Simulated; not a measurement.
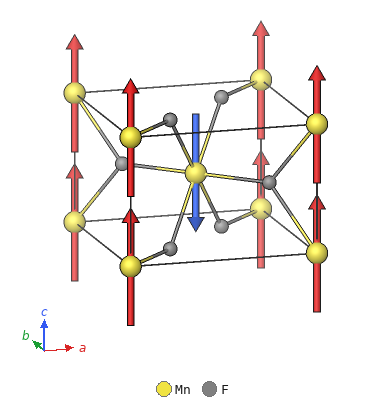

The image is a ball-and-stick drawing of a crystal, viewed slightly off an axis. The edges of the simulation cell are marked. Arrows are the site magnetic moments above 0.25 μB (those induced on non-metal atoms are left out); longer means larger, and red and blue are up and down (without spin-orbit coupling the axis itself is arbitrary).

This is the state reached for MnF₂. Setup: DFT r2SCAN, scalar-relativistic, plane waves, PAW; an energy cutoff of 500 eV, the zone sampled with 6×6×8 points, Gaussian smearing of 0.05 eV, collinear spins.

**Which kind of magnetic order is this?**

Antiferromagnetic (within this cell). Site moments: 1 Mn +4.2 μB and 1 Mn −4.2 μB. The net spin moment of the whole cell is 0.0 μB.

The structure was taken from a structure based on an entry of the Crystallography Open Database. It was relaxed at fixed volume with the program, DFT r2SCAN, scalar-relativistic, plane waves, PAW.

At this level of theory the run's own cell isn't at rest (compressed, at 4 GPa), so its distances can differ from those at equilibrium, the more so the softer the solid, and its magnetic state may change on relaxation.

The r2SCAN fixed-volume relaxation behind this (6 atoms in its input) took 31 s (wall time) on 4 threads of Intel Xeon Platinum 8488C (Sapphire Rapids), with a peak memory of 0.87 GiB. Launch command: `dft run input.yaml --threads 4 --pin off --max-ram 7168MiB --backend cpu --events-out ev --progress --plain --runs-dir out`. The host was shared with other jobs. The program was a development build.
